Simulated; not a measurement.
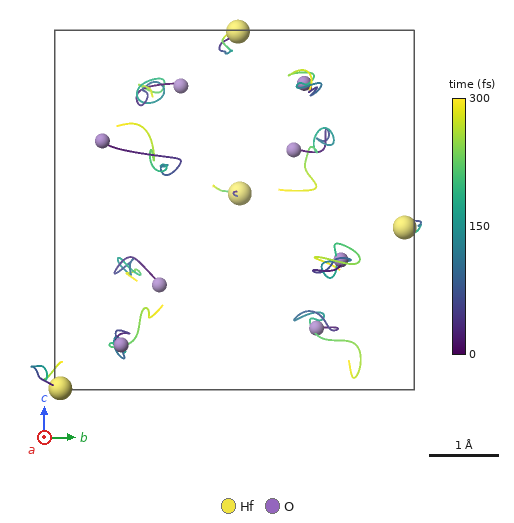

First-principles dynamics of a 12-atom cell of HfO2, 300 fs long. It starts from the last geometry of an earlier run, with fresh velocities. Lines trace each atom's path, coloured by time; spheres stand at the starting positions. Seen along the a axis in the simulation cell.

All numbers below come from an electronic-structure code, DFT LDA, scalar-relativistic, plane waves, PAW. Settings: plane-wave cutoff 420 eV; k-point mesh 2 × 2 × 2; Fermi-Dirac smearing 0.24 eV; low-accuracy preset; volume 1.1 times that of the reference cell; Nosé-Hoover thermostat (NVT); set temperature 1680 K; time step 1 fs; thermostat time 50.0 fs.

> What do the traces tell about the motion?

In the second half of the run the atoms are, in the root-mean-square, this far from where they began (common drift taken out): O 0.55 Å, Hf 0.27 Å. Against the typical shortest distance between atoms in the first frame, about 1.9 Å, the O atoms make wide excursions, while the Hf atoms stay at their sites; the run is too short to say whether this is diffusion.

Limits of the set-up: the program's low-accuracy preset was used.

Cost: 17 min on 1 thread of Intel(R) Xeon(R) Platinum 8259CL CPU @ 2.50GHz (Skylake/Cascade Lake), on a shared host, peak memory 0.64 GiB.

PAW datasets: the set soft_1.
